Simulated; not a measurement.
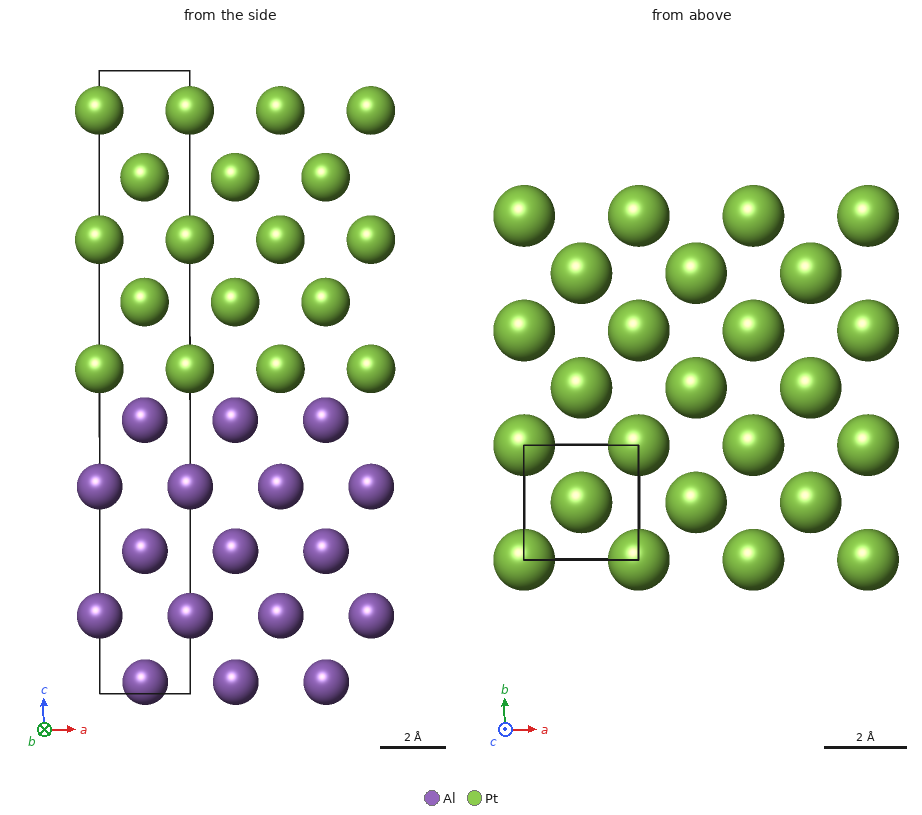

A spheres-only picture of a periodic stack of two materials, seen from the side and from above; the box is the simulation cell in a reduced setting, and 3×3 cells are drawn in the plane (a layer on the cell's face shows at both ends).

### What is joined to what, and on which faces?

Al (1 0 0) (Fm-3m, 5 atoms) and Pt (1 0 0) (Fm-3m, 5 atoms).

### Give the in-plane cell and the period of the stack.

The in-plane vectors are 2.82 and 2.82 Å long, those of Al, to which Pt is strained; the stack repeats after 19.4 Å.

The atoms and the stacking vector were relaxed with DFT r2SCAN, scalar-relativistic, plane waves, PAW, the in-plane cell held. The two parents, named as they started, are listed structures, not always the stable forms, and thin layers can change their stacking on relaxation.

The r2SCAN cell relaxation behind this (10 atoms in its input) took 4.3 min (wall time) on 2 threads of Intel Xeon Platinum 8488C (Sapphire Rapids), with a peak memory of 1.5 GiB. The host was shared with other jobs. The program was a development build.
